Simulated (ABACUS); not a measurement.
## Run report: BN, geometry relaxation (part 4 of 4)

BN (4 atoms in the cell); Kohn-Sham DFT of a periodic cell, PBE, unnamed-code NC PBE, no spin polarisation (ABACUS 3.10.1); cutoff 1360.57 eV, 11×11×6 k-mesh, fermi-dirac of 0.05 eV. The structure derives from a Materials Project entry.

Geometry of the input (Å; fractional positions):
```
2.5539  0.0000  0.0000
-1.2770  2.2118  0.0000
0.0000  0.0000  4.2269
N  0.3333  0.6667  0.1253
N  0.6667  0.3333  0.6253
B  0.3333  0.6667  0.4997
B  0.6667  0.3333  0.9997
```

Trajectory as extended XYZ, continued
```
4
Lattice="2.5571 -0.0000 0.0000 -1.2785 2.2145 0.0000 0.0000 0.0000 4.2286" Properties=species:S:1:pos:R:3:forces:R:3 step=5 energy=-755.36031 pressure_GPa=0.01
N     0.0000    1.4763    0.5300    0.0000   0.0000   0.0000
N     1.2785    0.7382    2.6443    0.0000   0.0000   0.0000
B     0.0000    1.4763    2.1129    0.0000   0.0000   0.0000
B     1.2785    0.7382    4.2271    0.0000   0.0000   0.0000
```

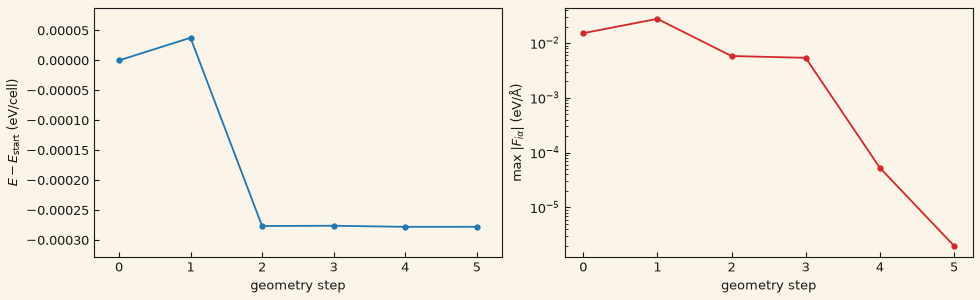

Figure 1. Progress of the relaxation, step by step (steps are counted from 0). The atoms keep their places relative to the cell (all moves are under 0.005 Å). The volume changes by +0.3 %, with a = b 2.554 → 2.557 Å (+0.1 %), c 4.227 → 4.229 Å (0.0 %). The space group stays P6_3mc (No. 186). After 5 geometry steps the energy has fallen by 0.3 meV per cell of the calculation. The largest force component goes from 0.015 to under 0.0001 eV/Å. Pressure: 1.08 GPa at the start and 0.01 GPa at the end. (Atoms are counted from 1 in the order of the input.)

Summary

```csv
quantity,value
outcome,converged
space group (tolerance 0.01 Å),P6₃mc (186)
electrons treated,16
free energy,−755.3603 eV
Fermi energy,12.188 eV
pressure,0.01 GPa
final volume,23.94 Å³
largest force (length of the vector) at the end,under 0.001 eV/Å
final cell,"a = 2.557 Å, b = 2.557 Å, c = 4.229 Å, α = 90.00°, β = 90.00°, γ = 120.00°"
hardware,"4 threads of Intel Xeon (Sapphire Rapids), 16 GiB of memory available, shared host"
wall time,27 s (CPU time 1.8 min)
peak memory,0.44 GiB
```

Notes

Points of doubt noted for this run: home made orbitals.
